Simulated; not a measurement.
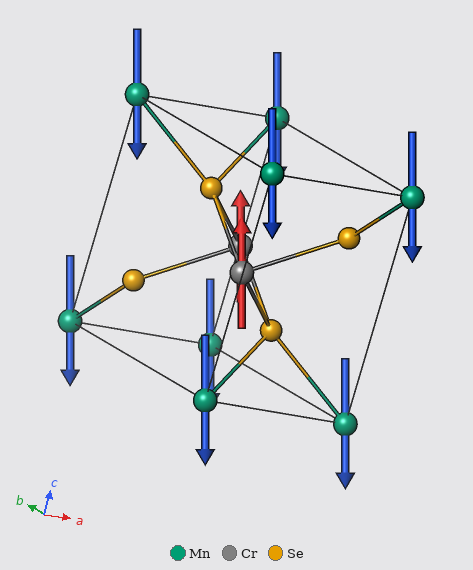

Drawn in the ball-and-stick manner and seen slightly off an axis. The frame is the cell (the run's own, in a reduced setting); atoms at its boundary are shown with their periodic copies. Arrows are the site magnetic moments above 0.25 μB (those induced on non-metal atoms are left out); longer means larger, and red and blue are up and down (without spin-orbit coupling the axis itself is arbitrary).

This is the state reached for MnCr$_{2}$Se$_{4}$. Computational set-up: DFT PBE, scalar-relativistic, plane waves, PAW, plane waves up to 420 eV, k-points about 0.18 Å⁻¹ apart, Gaussian smearing of 0.1 eV, collinear spins.

> Describe the spin arrangement.

Ferrimagnetic (within this cell). Site moments: 1 Mn −4.1 μB and 2 Cr +2.6 μB. The net spin moment of the whole cell is 1.0 μB.

The initial geometry was a structure listed in the Materials Project. The geometry is the end of a relaxation with DFT PBE, scalar-relativistic, plane waves, PAW.

The PBE cell relaxation behind this (7 atoms in its input) took 15 min of wall time on 2 threads of Arm Neoverse V2, with a peak memory of 3.3 GiB. The host was shared, so the time is rough. The program was a development build.
